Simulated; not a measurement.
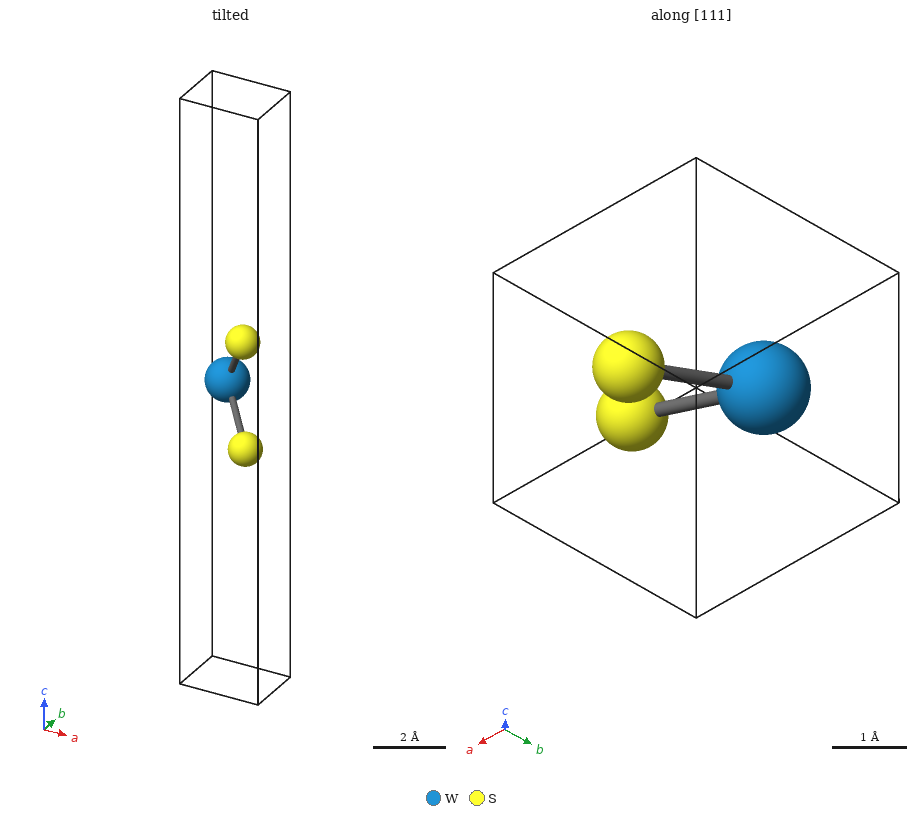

We look at a ball-and-stick model of the crystal slightly off an axis and along [111]. Atoms at the boundary of the simulation cell (the box) are drawn once for each face, edge or corner they touch. Cell: a = 3.184 Å, b = 3.184 Å, c = 16.951 Å, α = 90.00°, β = 90.00°, γ = 120.00°.

Characterise what is shown.

The material is WS₂. Cell content 1 W, 2 S; Z = 1. About every W there are six S in a trigonal prismatic arrangement at about 2.4 to 2.5 Å. About every S there are three W in a trigonal pyramidal arrangement at about 2.4 to 2.5 Å. Some metal-metal contacts may not be counted. The contacts within bonding distance build WS2 layers parallel to (001).

The cell started as a structure listed in the Materials Project. The cell was then strained or its atoms displaced on purpose. It was the input of a calculation with the program.

At this level of theory the run's own cell isn't at rest (forces up to 1.0 eV/Å), so its distances can differ from those at equilibrium, the more so the softer the solid.

The PBEsol+D3(BJ) single point behind this (3 atoms in its input) took 20 s (wall time) on one thread of Arm Neoverse V1, with a peak memory of 0.45 GiB. Command: `dft run input.yaml --threads 1 --pin off --max-ram 2560MiB --backend cpu --events-out ev --progress --plain --runs-dir out`. The host was shared with other jobs. The program was a development build.
